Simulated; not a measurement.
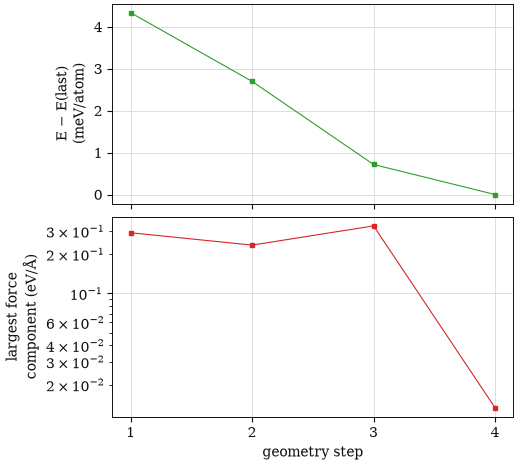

History of a geometry optimisation. SiO2 (R-3, 18 atoms in the cell); DFT, PBE, plane-wave PAW, default files, scalar-relativistic; cutoff 420 eV, 4×4×4 k-mesh, Fermi–Dirac smearing of 0.02 eV. Only the atoms move.

The optimisation met its thresholds at geometry 4, counting the start as the first. The energy fell by about 4.3 meV/atom from the first step to the last. The largest force component goes from about 0.29 eV/Å at the start to 0.013 eV/Å at the end.

The run behind this (18 atoms in its input) needed 40 s of wall time on one thread of Intel Xeon 6975P-C (Granite Rapids). The host was shared, so the time is rough. The program was a development build.
